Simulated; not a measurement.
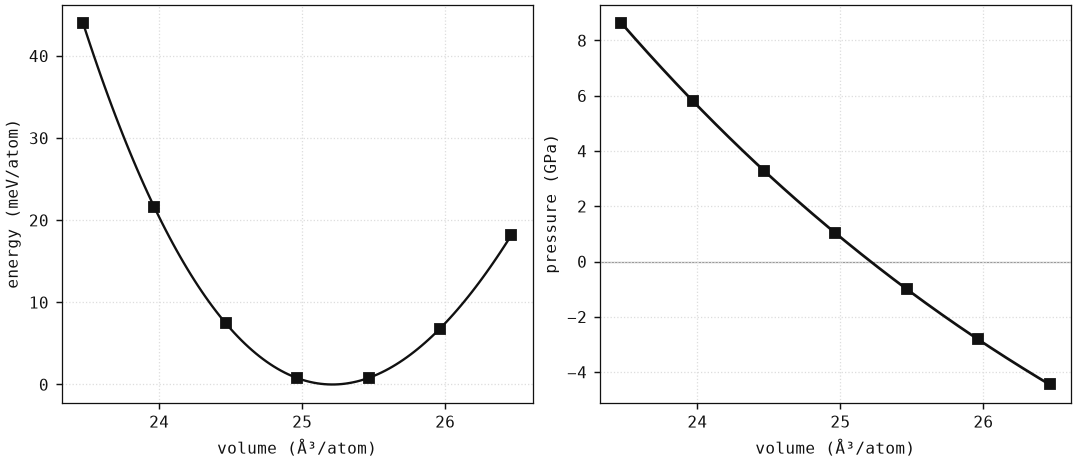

**Figure.** Energy and pressure against volume for Te₂Mo, space group P6_3/mmc (No. 194).

A third-order Birch–Murnaghan fit gives V0 = 25.21 Å³/atom, B0 = 102 GPa and B′ = 4.5. The energy is 44.02 meV/atom at volume 23.47 Å³/atom and 18.19 meV/atom at 26.46 Å³/atom; the lowest computed point is at volume 24.96 Å³/atom (0.78 meV/atom). The pressure falls from 8.64 GPa at volume 23.47 Å³/atom to −4.45 GPa at 26.46 Å³/atom, and changes sign near 25.22 Å³/atom.

How it was computed, with an electronic-structure code: plane-wave DFT, no spin polarisation; energies at scaled volumes of the given cell, shape and fractions fixed, counted from the fit's minimum, third-order Birch-Murnaghan fit. Level: r2SCAN with rVV10.

- k mesh: 9×9×2
- occupations: Fermi–Dirac
- smearing width: 0.05 eV
- potentials: built-in PAW
- wave cutoff: 500 eV
- density cutoff: 2500 eV

Cell as given: a = 3.518 Å, b = 3.518 Å, c = 13.974 Å, α = 90.00°, β = 90.00°, γ = 120.00°; 6 atoms.

Note: the atomic fractions, and in a volume scan the shape, are frozen while scaling, which makes layered, chain and framework solids too stiff.

Run time: the run behind this (6 atoms in its input) took 1.7 min on 2 threads of Arm Neoverse V1. The host was shared, so the time is rough. The program was a development build.
